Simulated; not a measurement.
Consider this structure.

```cif
data_structure
_symmetry_space_group_name_H-M 'I -4 2 d'
_symmetry_Int_Tables_number 122
_cell_length_a 5.1938
_cell_length_b 5.1938
_cell_length_c 7.1299
_cell_angle_alpha 90.000
_cell_angle_beta 90.000
_cell_angle_gamma 90.000
_cell_volume 192.33
loop_
_atom_site_label
_atom_site_type_symbol
_atom_site_symmetry_multiplicity
_atom_site_Wyckoff_symbol
_atom_site_fract_x
_atom_site_fract_y
_atom_site_fract_z
_atom_site_occupancy
Si1 Si 4 a 0.00000 0.00000 0.00000 1
O1 O 8 d 0.75000 0.09817 0.87500 1
```

Q: What does this file describe?

A: The material is SiO₂. The lattice is body-centred tetragonal and the space group I-42d (No. 122). It has 12 atoms to the cell (4 Si, 8 O). The polyhedra are SiO4 tetrahedra; they share corners. The coordination shell of Si holds four O in a tetrahedral arrangement at 1.66 Å. O is linked to two Si in a bent arrangement at 1.66 Å. The bonds build a three-dimensional framework.

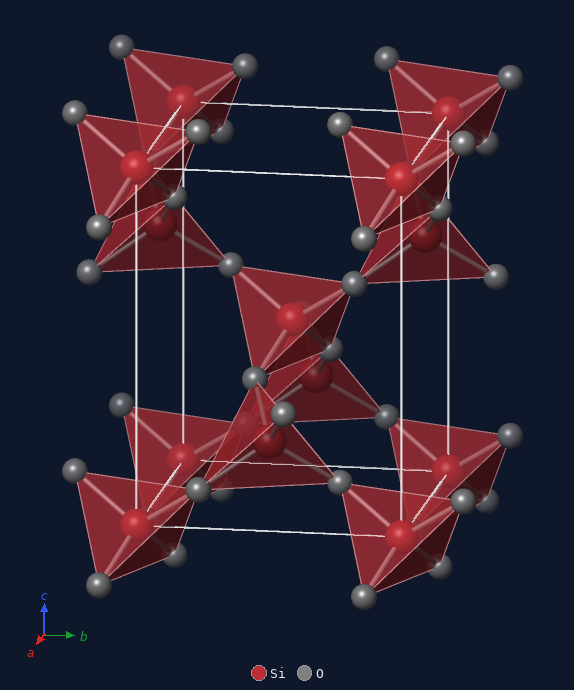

A polyhedral rendering, viewed slightly off an axis. The lines enclose the conventional unit cell; boundary atoms appear with their images. A few atoms beyond the faces are included.

Source of the structure: a structure as deposited in the Crystallography Open Database. The cell was then strained or its atoms displaced on purpose. A calculation with the program used it as input.

At this level of theory the run's own cell isn't at rest (stretched, at -11 GPa and force components up to 0.8 eV/Å), so its distances can differ from those at equilibrium, the more so the softer the solid.

The r2SCAN single point behind this (6 atoms in its input) took 8.3 s of wall time on 2 threads of AMD EPYC 7R43 (Zen 3), with a peak memory of 0.63 GiB. Launch command: `dft run input.yaml --threads 2 --pin off --max-ram 5120MiB --backend cpu --events-out ev --progress --plain --runs-dir out`. The host was shared, and the program was a development build.
